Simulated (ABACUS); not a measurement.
## Electronic-structure run, with input and output: GaP

System: GaP (2 atoms in the cell).
Method: Kohn-Sham DFT of a periodic cell, WC, PseudoDojo NC SR 0.5 PBE stringent, no spin polarisation (ABACUS 3.10.1).

The structure derives from an entry of the Crystallography Open Database. It belongs to a series of runs on one base structure; here: bands on the converged density.

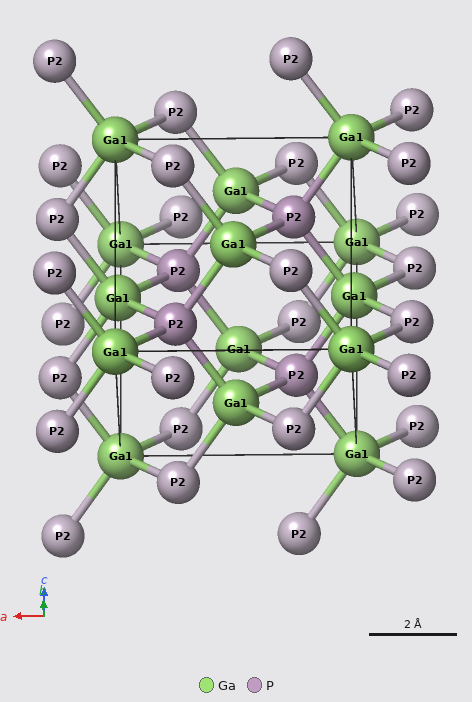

The structure as given in the input (ball-and-stick view of the cell 4 times as large as that of the calculation, set on its symmetry axes, seen at an oblique angle; neighbours outside the cell are drawn fainter; atoms are numbered from 1 in the order of the input). Near neighbours in the crystal (not all of them lie inside the picture): Ga has 4 P at 2.36 Å; P has 4 Ga at 2.36 Å.

**Summary**

| quantity | value |
| --- | --- |
| outcome | converged |
| space group (tolerance 0.01 Å) | F-43m (216) |
| electrons treated | 26 |
| Fermi energy of the self-consistent step | 8.854 eV |
| gap on the band path | 1.44 eV |
| hardware | 4 threads of Intel Xeon (Sapphire Rapids), 16 GiB of memory available, shared host |
| wall time | 16 s (CPU time 65 s) |
| peak memory | 0.6 GiB |

**The input**
```
INPUT_PARAMETERS
suffix              GaP
calculation         nscf
basis_type          pw
pseudo_dir          ./
symmetry            -1
dft_functional      wc
ecutwfc             114.0
pseudo_rcut         10
nspin               1
nbands              23
ks_solver           dav
smearing_method     fd
smearing_sigma      0.00367493
scf_thr             1e-08
scf_nmax            100
mixing_type         broyden
mixing_beta         0.7
init_chg            file
pw_diag_thr         1e-07
out_band            1
kpar                4
```

**File STRU**
```
ATOMIC_SPECIES
Ga 69.7230 Ga.upf
P 30.9738 P.upf

LATTICE_CONSTANT
1.8897261246

LATTICE_VECTORS
0.0000000000 2.7252500000 2.7252500000
2.7252500000 0.0000000000 2.7252500000
2.7252500000 2.7252500000 0.0000000000

ATOMIC_POSITIONS
Direct

Ga
0.0
1
0.0000000000 0.0000000000 0.0000000000 1 1 1

P
0.0
1
0.7500000000 0.7500000000 0.7500000000 1 1 1
```

**File KPT**
```
K_POINTS
12
Line
0.00000000 0.00000000 0.00000000 10 // G
0.50000000 0.00000000 0.50000000 10 // X
0.50000000 0.25000000 0.75000000 10 // W
0.37500000 0.37500000 0.75000000 10 // K
0.00000000 0.00000000 0.00000000 10 // G
0.50000000 0.50000000 0.50000000 10 // L
0.62500000 0.25000000 0.62500000 10 // U
0.50000000 0.25000000 0.75000000 10 // W
0.50000000 0.50000000 0.50000000 10 // L
0.37500000 0.37500000 0.75000000 1 // K
0.62500000 0.25000000 0.62500000 10 // U
0.50000000 0.00000000 0.50000000 1 // X
```

Launched with:
```bash
OMP_NUM_THREADS=1 mpirun -np 4 abacus > log
```

**What the program printed**
```
ABACUS v3.10.1

               Atomic-orbital Based Ab-initio Computation at UStc

 ------------------------------------------------------------------------------------

 READING GENERAL INFORMATION
                           global_out_dir = OUT.GaP/
                           global_in_card = INPUT
                               pseudo_dir = ./
                              orbital_dir =
                                    DSIZE = 4
                                    GSIZE = 1

 READING UNITCELL INFORMATION
                                    ntype = 2
                  lattice constant (Bohr) = 1.88973
              lattice constant (Angstrom) = 1

 READING ATOM TYPE 1
                               atom label = Ga
                      L=0, number of zeta = 1
                      L=1, number of zeta = 1
                      L=2, number of zeta = 1
             number of atom for this type = 1

 READING ATOM TYPE 2
                               atom label = P
                      L=0, number of zeta = 1
                      L=1, number of zeta = 1
                      L=2, number of zeta = 1
             number of atom for this type = 1

                        TOTAL ATOM NUMBER = 2
DIRECT COORDINATES
    atom                   x                   y                   z     mag                  vx                  vy                  vz
taud_Ga1            0.0000000000        0.0000000000        0.0000000000  0.0000        0.0000000000        0.0000000000        0.0000000000
taud_P1            0.7500000000        0.7500000000        0.7500000000  0.0000        0.0000000000        0.0000000000        0.0000000000

                          Volume (Bohr^3) = 273.178
                             Volume (A^3) = 40.4807

 Lattice vectors: (Cartesian coordinate: in unit of a_0)
                   +0            +2.72525            +2.72525
             +2.72525                  +0            +2.72525
             +2.72525            +2.72525                  +0
 Reciprocal vectors: (Cartesian coordinate: in unit of 2 pi/a_0)
            -0.183469           +0.183469           +0.183469
            +0.183469           -0.183469           +0.183469
            +0.183469           +0.183469           -0.183469
 The esolver type has been set to : ksdft_pw

                PAO radial cut off (Bohr) = 10

 Read in pseudopotential file is Ga.upf
                     pseudopotential type = NC
          exchange-correlation functional = PBE
                 nonlocal core correction = 1
                        valence electrons = 21
                                     lmax = 2
                           number of zeta = 5
                     number of projectors = 6
                           L of projector = 0
                           L of projector = 0
                           L of projector = 1
                           L of projector = 1
                           L of projector = 2
                           L of projector = 2
 XC functional updated to : wc
          exchange-correlation functional = WC
                PAO radial cut off (Bohr) = 10

 Read in pseudopotential file is P.upf
                     pseudopotential type = NC
          exchange-correlation functional = PBE
                 nonlocal core correction = 1
                        valence electrons = 5
                                     lmax = 2
                           number of zeta = 2
                     number of projectors = 6
                           L of projector = 0
                           L of projector = 0
                           L of projector = 1
                           L of projector = 1
                           L of projector = 2
                           L of projector = 2
 XC functional updated to : wc
          exchange-correlation functional = WC
     initial pseudo atomic orbital number = 17

 SETUP THE ELECTRONS NUMBER
            electron number of element Ga = 21
      total electron number of element Ga = 21
             electron number of element P = 5
       total electron number of element P = 5
            AUTOSET number of electrons:  = 26
                           occupied bands = 13
                                   NBANDS = 23
                                   NLOCAL = 18

%%%%%%%%%%%%%%%%%%%%%%%%%%%%%%%%%%%%%%%%%%%%%%%%%%%%%%%%%%%%%%%%%%%%%%%%%%%%%%%%%%%%%%%%%%%%%%%%%%%%%%%%%%
 Warning: the number of valence electrons in pseudopotential > 3 for Ga: [Ar] 3d10 4s2 4p1
 Pseudopotentials with additional electrons can yield (more) accurate outcomes, but may be less efficient.
 If you're confident that your chosen pseudopotential is appropriate, you can safely ignore this warning.
%%%%%%%%%%%%%%%%%%%%%%%%%%%%%%%%%%%%%%%%%%%%%%%%%%%%%%%%%%%%%%%%%%%%%%%%%%%%%%%%%%%%%%%%%%%%%%%%%%%%%%%%%%

 SETUP THE PLANE WAVE BASIS
 energy cutoff for charge/potential (unit:Ry) = 456
            fft grid for charge/potential = [ 50, 50, 50 ]
                        fft grid division = [ 1, 1, 1 ]
        big fft grid for charge/potential = [ 50, 50, 50 ]
                                     nbxx = 125000
                                     nrxx = 125000

 SETUP PLANE WAVES FOR CHARGE/POTENTIAL
                    number of plane waves = 44975
                         number of sticks = 1663

 PARALLEL PW FOR CHARGE/POTENTIAL
     PROC   COLUMNS(POT)             PW
        1           1663          44975
 --------------- sum -------------------
        1           1663          44975
                            number of |g| = 411
                                  max |g| = 41.2011
                                  min |g| = 0

----------- Double Check Mixing Parameters Begin ------------
mixing_type: broyden
mixing_beta: 0.7
mixing_gg0: 1
mixing_gg0_min: 0.1
mixing_ndim: 8
----------- Double Check Mixing Parameters End ------------

 SETUP K-POINTS
                                    nspin = 1
                                   nkstot = 102
K-POINTS DIRECT COORDINATES
 KPOINTS    DIRECT_X    DIRECT_Y    DIRECT_Z  WEIGHT
       1  0.00000000  0.00000000  0.00000000  1.0000
       2  0.05000000  0.00000000  0.05000000  1.0000
       3  0.10000000  0.00000000  0.10000000  1.0000
       4  0.15000000  0.00000000  0.15000000  1.0000
       5  0.20000000  0.00000000  0.20000000  1.0000
       6  0.25000000  0.00000000  0.25000000  1.0000
       7  0.30000000  0.00000000  0.30000000  1.0000
       8  0.35000000  0.00000000  0.35000000  1.0000
       9  0.40000000  0.00000000  0.40000000  1.0000
      10  0.45000000  0.00000000  0.45000000  1.0000
      11  0.50000000  0.00000000  0.50000000  1.0000
      12  0.50000000  0.02500000  0.52500000  1.0000
      13  0.50000000  0.05000000  0.55000000  1.0000
      14  0.50000000  0.07500000  0.57500000  1.0000
      15  0.50000000  0.10000000  0.60000000  1.0000
      16  0.50000000  0.12500000  0.62500000  1.0000
      17  0.50000000  0.15000000  0.65000000  1.0000
      18  0.50000000  0.17500000  0.67500000  1.0000
      19  0.50000000  0.20000000  0.70000000  1.0000
      20  0.50000000  0.22500000  0.72500000  1.0000
      21  0.50000000  0.25000000  0.75000000  1.0000
      22  0.48750000  0.26250000  0.75000000  1.0000
      23  0.47500000  0.27500000  0.75000000  1.0000
      24  0.46250000  0.28750000  0.75000000  1.0000
      25  0.45000000  0.30000000  0.75000000  1.0000
      26  0.43750000  0.31250000  0.75000000  1.0000
      27  0.42500000  0.32500000  0.75000000  1.0000
      28  0.41250000  0.33750000  0.75000000  1.0000
      29  0.40000000  0.35000000  0.75000000  1.0000
      30  0.38750000  0.36250000  0.75000000  1.0000
[... 72 further k points ...]

           k-point number in this process = 26
       minimum distributed K point number = 25

[... K-POINTS CARTESIAN COORDINATES: 26 rows ...]

[... K-POINTS DIRECT COORDINATES: 26 rows ...]

 SETUP PLANE WAVES FOR WAVE FUNCTIONS
     energy cutoff for wavefunc (unit:Ry) = 114
              fft grid for wave functions = [ 50, 50, 50 ]
                    number of plane waves = 6735
                         number of sticks = 475

 PARALLEL PW FOR WAVE FUNCTIONS
     PROC   COLUMNS(POT)             PW
        1            475           6735
 --------------- sum -------------------
        1            475           6735

 SETUP NONLOCAL PSEUDOPOTENTIALS IN PLANE WAVE BASIS
 Ga non-local projectors:
 projector 1 L=0
 projector 2 L=0
 projector 3 L=1
 projector 4 L=1
 projector 5 L=2
 projector 6 L=2
 P non-local projectors:
 projector 1 L=0
 projector 2 L=0
 projector 3 L=1
 projector 4 L=1
 projector 5 L=2
 projector 6 L=2
      TOTAL NUMBER OF NONLOCAL PROJECTORS = 36

 Init Non-Local PseudoPotential table :
 Init Non-Local-Pseudopotential done.

                                     npwx = 5661

 Make real space PAO into reciprocal space.
       max mesh points in Pseudopotential = 1001
     dq(describe PAO in reciprocal space) = 0.01
                                    max q = 1286

 number of pseudo atomic orbitals for Ga is 5
WARNING: norm of atomic wavefunction # 4 of atomic type Ga is 0.999997, renormalized
WARNING: norm of atomic wavefunction # 5 of atomic type Ga is 0.998668, renormalized

 number of pseudo atomic orbitals for P is 2
WARNING: norm of atomic wavefunction # 2 of atomic type P is 0.999977, renormalized

 -------------------------------------------
 NONSELF-CONSISTENT
 -------------------------------------------
                                 init_chg = file
 try to read charge from file
 Read in the charge density: OUT.GaP//GaP-CHARGE-DENSITY.restart

 PW ALGORITHM --------------- ION=   1  ELEC=   1--------------------------------

 k(1/102) Iter steps (avg)=9 threshold=1e-07

 k(2/102) Iter steps (avg)=9 threshold=1e-07

 k(3/102) Iter steps (avg)=9 threshold=1e-07
 k(4/102) Iter steps (avg)=9 threshold=1e-07
 k(5/102) Iter steps (avg)=10 threshold=1e-07
 k(6/102) Iter steps (avg)=10 threshold=1e-07
 k(7/102) Iter steps (avg)=13 threshold=1e-07
 k(8/102) Iter steps (avg)=12 threshold=1e-07
 k(9/102) Iter steps (avg)=13 threshold=1e-07
 k(10/102) Iter steps (avg)=17 threshold=1e-07
 k(11/102) Iter steps (avg)=15 threshold=1e-07
 k(12/102) Iter steps (avg)=12 threshold=1e-07
 k(13/102) Iter steps (avg)=17 threshold=1e-07
 k(14/102) Iter steps (avg)=13 threshold=1e-07
 k(15/102) Iter steps (avg)=23 threshold=1e-07
 k(16/102) Iter steps (avg)=19 threshold=1e-07
 k(17/102) Iter steps (avg)=14 threshold=1e-07
 k(18/102) Iter steps (avg)=16 threshold=1e-07
 k(19/102) Iter steps (avg)=39 threshold=1e-07
 k(20/102) Iter steps (avg)=30 threshold=1e-07
 k(21/102) Iter steps (avg)=23 threshold=1e-07
 k(22/102) Iter steps (avg)=25 threshold=1e-07
 k(23/102) Iter steps (avg)=21 threshold=1e-07
 k(24/102) Iter steps (avg)=22 threshold=1e-07
 k(25/102) Iter steps (avg)=20 threshold=1e-07
 k(26/102) Iter steps (avg)=19 threshold=1e-07
[... levels at 26 k points of this process ...]

 Density error is 0.00000000000
                          Error Threshold = 1.00000000000e-07
----------------------------------------------------------
     Energy           Rydberg                 eV
----------------------------------------------------------
 E_KohnSham     -510.3197790333      -6943.2567969533
 E_KS(sigma->0) -510.3197790298      -6943.2567969061
 E_Harris       -510.3197790333      -6943.2567969533
 E_band         -60.7344613769       -826.3347396868
 E_one_elec     -463.4456916466      -6305.5021199443
 E_Hartree      232.4333421144       3162.4178579391
 E_xc           -55.5246171026       -755.4511718636
 E_Ewald        -223.7828123915      -3044.7213629900
 E_entropy(-TS) -0.0000000070        -0.0000000946
 E_descf        0.0000000000         0.0000000000
 E_exx          0.0000000000         0.0000000000
 E_Fermi        0.6514340407         8.8632148241
----------------------------------------------------------

 charge density convergence is achieved
 final etot is -6943.2567970 eV
 EFERMI = 8.8632148241 eV

 STATE ENERGY(eV) AND OCCUPATIONS    NSPIN == 1
 1/26 kpoint (Cartesian) = 0.0000 0.0000 0.0000 (5601 pws)
       1       -135.268      0.0196078
       2       -85.9730      0.0196078
       3       -85.9730      0.0196078
       4       -85.9730      0.0196078
       5       -6.39019      0.0196078
       6       -6.39019      0.0196078
       7       -6.39019      0.0196078
       8       -6.28990      0.0196078
       9       -6.28990      0.0196078
      10       -4.42494      0.0196078
      11        8.12376      0.0196078
      12        8.12376      0.0196078
      13        8.12376      0.0196078
      14        9.79856    1.47258e-10
      15        11.9233    5.16342e-29
      16        11.9233    5.16342e-29
      17        11.9233    5.16342e-29
      18        16.6184    8.55133e-70
      19        17.8275    2.69030e-80
      20        17.8275    2.69030e-80
      21        20.3827        0.00000
      22        20.3827        0.00000
      23        20.3827        0.00000

 2/26 kpoint (Cartesian) = 0.0000 0.018347 0.0000 (5637 pws)
       1       -135.268      0.0196078
       2       -85.9730      0.0196078
       3       -85.9730      0.0196078
       4       -85.9730      0.0196078
       5       -6.39435      0.0196078
       6       -6.38865      0.0196078
       7       -6.38865      0.0196078
       8       -6.29056      0.0196078
       9       -6.28936      0.0196078
      10       -4.38087      0.0196078
      11        7.71880      0.0196078
      12        7.99352      0.0196078
      13        7.99352      0.0196078
      14        10.1871    6.21060e-14
      15        11.7928    7.02431e-28
      16        12.1007    1.48730e-30
      17        12.1007    1.48730e-30
      18        16.8496    8.38774e-72
      19        17.3905    1.68090e-76
      20        17.8666    1.23116e-80
      21        20.4725        0.00000
      22        20.4725        0.00000
      23        20.6414        0.00000

 3/26 kpoint (Cartesian) = 0.0000 0.036694 0.0000 (5661 pws)
       1       -135.268      0.0196078
       2       -85.9730      0.0196078
       3       -85.9730      0.0196078
       4       -85.9730      0.0196078
       5       -6.40582      0.0196078
       6       -6.38413      0.0196078
       7       -6.38413      0.0196078
       8       -6.29260      0.0196078
       9       -6.28780      0.0196078
      10       -4.24993      0.0196078
      11        6.94881      0.0196078
      12        7.66510      0.0196078
      13        7.66510      0.0196078
      14        10.8459    1.17730e-19
      15        11.5087    2.05883e-25
      16        12.5700    1.24701e-34
      17        12.5700    1.24701e-34
      18        16.5210    5.99401e-69
      19        17.4940    2.12070e-77
      20        17.9833    1.19234e-81
      21        20.7417        0.00000
      22        20.7417        0.00000
      23        21.0875        0.00000

 4/26 kpoint (Cartesian) = 0.0000 0.055041 0.0000 (5657 pws)
       1       -135.268      0.0196078
       2       -85.9730      0.0196078
       3       -85.9730      0.0196078
       4       -85.9730      0.0196078
       5       -6.42219      0.0196078
       6       -6.37702      0.0196078
       7       -6.37702      0.0196078
       8       -6.29611      0.0196078
       9       -6.28535      0.0196078
      10       -4.03553      0.0196078
      11        6.10462      0.0196078
      12        7.24702      0.0196078
      13        7.24702      0.0196078
      14        10.9087    3.35243e-20
      15        11.6699    8.20498e-27
      16        13.2217    2.72564e-40
      17        13.2217    2.72564e-40
      18        15.7621    2.34044e-62
      19        18.1760    2.52927e-83
      20        18.3889    3.57293e-85
      21        21.1888        0.00000
      22        21.1888        0.00000
      23        21.5543        0.00000

 5/26 kpoint (Cartesian) = 0.0000 0.073388 0.0000 (5617 pws)
       1       -135.268      0.0196078
       2       -85.9730      0.0196078
       3       -85.9730      0.0196078
       4       -85.9730      0.0196078
       5       -6.44083      0.0196078
       6       -6.36794      0.0196078
       7       -6.36794      0.0196078
       8       -6.30094      0.0196078
       9       -6.28226      0.0196078
      10       -3.74270      0.0196078
      11        5.24698      0.0196078
      12        6.81544      0.0196078
      13        6.81544      0.0196078
      14        10.5297    6.57302e-17
      15        11.9265    4.84684e-29
      16        13.9786    7.26122e-47
      17        13.9786    7.26122e-47
      18        15.4567    1.05240e-59
      19        18.4411    1.25990e-85
      20        19.4453        0.00000
      21        21.8078        0.00000
      22        21.8078        0.00000
      23        22.0920        0.00000

 6/26 kpoint (Cartesian) = 0.0000 0.091735 0.0000 (5646 pws)
       1       -135.268      0.0196078
       2       -85.9730      0.0196078
       3       -85.9730      0.0196078
       4       -85.9730      0.0196078
       5       -6.45953      0.0196078
       6       -6.35774      0.0196078
       7       -6.35774      0.0196078
       8       -6.30669      0.0196078
       9       -6.27885      0.0196078
      10       -3.37824      0.0196078
      11        4.39500      0.0196078
      12        6.41283      0.0196078
      13        6.41283      0.0196078
      14        10.1697    8.79624e-14
      15        11.7156    3.29006e-27
      16        14.7981    5.52579e-54
      17        14.7981    5.52579e-54
      18        15.7814    1.59064e-62
      19        18.7722    1.67641e-88
      20        20.5754        0.00000
      21        22.5763        0.00000
      22        22.5763        0.00000
      23        22.7520        0.00000

[... levels at 20 further k points ...]

 --------------------------------------------
 !FINAL_ETOT_IS -6943.256796953341 eV
 --------------------------------------------

 Output bands in file: OUT.GaP/BANDS_1.dat
```
